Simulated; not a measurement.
**SiO2: density, localisation and related maps**

```
Si O
1.0
    -2.43246   -4.21315    0.00000
     4.86492    0.00000    0.00000
     0.00000    0.00000    5.36385
Si O
3 6
Cartesian
  2.2631 -0.0366 1.8039
  1.2679 -2.2483 3.5470
  -1.1069 -1.9383 0.0130
  -1.0720 -3.1393 1.0893
  0.6166 -3.6552 3.0880
  0.3615 -1.6278 4.7506
  2.7750 -2.3934 4.1472
  1.3099 -1.2359 2.2913
  3.3210 -0.5703 0.7251
```

Space group P1; not relaxed (largest force 1.0 eV/Å); PAW files of the earlier set (soft_1).

Level of theory: DFT LDA, scalar-relativistic, plane waves, PAW.

In a PAW calculation such maps are meaningful between the atoms, not at the nuclei.

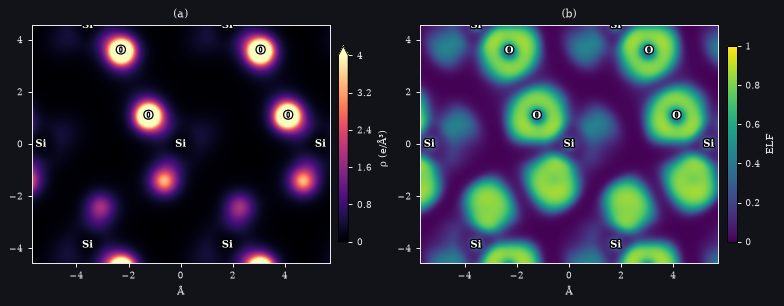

Figure 1. (a) valence electron density; (b) ELF on the (110) plane of the conventional cell.

**What does the map show?**

The section cuts through Si and O sites. Atoms just off the plane (O, 0.5 Å away) can leave unmarked features too. Si–O (1.62 Å): ρ at the midpoint is about 1.2 e/Å³; the ELF peaks at about 0.85 between the atoms, as expected for a polar covalent bond. Between the atoms the lowest density in this plane is 0.01 e/Å³. The ELF also peaks beside O, away from the bonds: lone-pair regions.

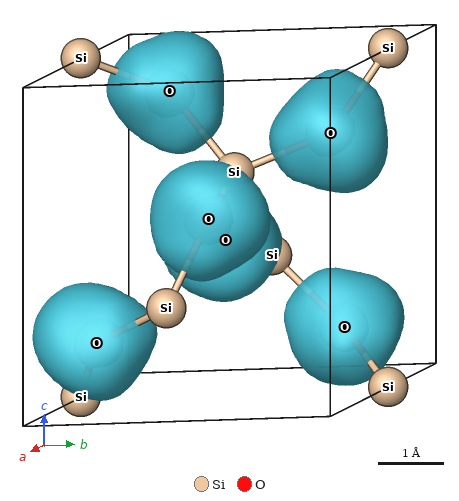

Figure 2. Isosurface of the ELF at 0.7 (cyan), seen slightly off an axis. Core shells and regions of very low density are left out. Sticks mark near contacts.

**Where are the electrons localised?**

The surface consists of six regions on O in which the atom's valence shell and bonds are merged, counted in one cell of 9 atoms. Any copies at cell faces, edges or corners count once. Profiles from the grid: Si–O (1.60 Å): the ELF peaks at about 0.85 between the atoms; a polar covalent bond.

**Does the calculation give a band gap?**

It is gapped, with a Kohn–Sham gap of 5.7 eV on the k-point mesh (the band edges may lie off the mesh, which would make the gap smaller).

The LDA single point behind this (9 atoms in its input) needed 47 s of wall time on 2 threads of Arm Neoverse N1, with a peak memory of 0.52 GiB. Launch command: `dft run input.yaml --threads 2 --pin off --max-ram 4096MiB --backend cpu --events-out ev --progress --plain --runs-dir out`. The host was shared, and the program was a development build.
